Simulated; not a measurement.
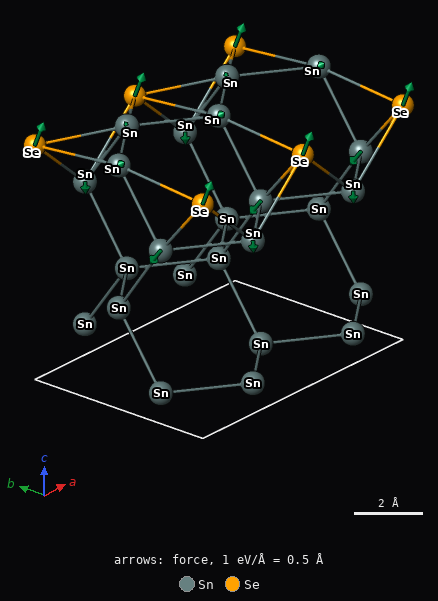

Starting geometry of a slab of composition Sn8Se (cut from the Fd-3m phase) with the computed forces as green arrows. A ball-and-stick model of the 2 × 1 repeat of the cell, outlined in the plane, without the vacuum, seen from a free direction.

Case: Se put at a hollow Sn-Sn-Sn site. The slab is the (1 1 0) face of Sn with Se on it. 4 atoms are held fixed.

Theory: DFT PBEsol, scalar-relativistic, plane waves, PAW. (plane-wave cutoff 420 eV; k-point mesh 6 × 5 × 1; occupations gaussian; smearing width 0.1 eV; no spin polarisation; dipole correction; atoms relaxed in a fixed cell; force threshold 0.03 eV/Å; at most 70 steps)

### Is this structure relaxed? If not, where do the atoms go?

It isn't relaxed: the largest force vector, on the Se atom, is 1.94 eV/Å. The final displacements follow the starting forces only in part (cosine between the two patterns 0.73). The atom that moves furthest is the Se atom (1.57 Å along the normal (+c)). Largest moves by element: Se 1.57 Å, Sn 0.85 Å. The cell doesn't change. Among the contacts that change: Se–Sn 2.592 → 3.965 Å, Se–Sn 3.061 → 4.310 Å, Se–Sn 3.279 → 3.992 Å, Sn–Sn 2.828 → 3.470 Å. Near contacts open: Se–Sn (2.59 → 3.97 Å). Among the angles between lasting bonds that change: Sn–Sn–Se 65.3° → 95.7°, Sn–Sn–Sn 110.0° → 128.6°, Sn–Sn–Sn 109.6° → 101.7°. Over 11 geometry steps the energy falls by 1.180 eV per cell of the calculation. The largest force component left free by the constraints goes from 1.8 to 0.026 eV/Å.

Limits of the set-up: the periodic images lie only 4.6 Å apart, so the values are limited by the cell's size.

Run time: the PBEsol relaxation behind this (9 atoms in its input) took 7.2 min (wall time) on 2 threads of Arm Neoverse V2, with a peak memory of 1.4 GiB. Command: `dft run input.yaml --threads 2 --pin off --max-ram 5120MiB --backend cpu --events-out ev --progress --plain --runs-dir out`. The host was shared with other jobs. The program was a development build.
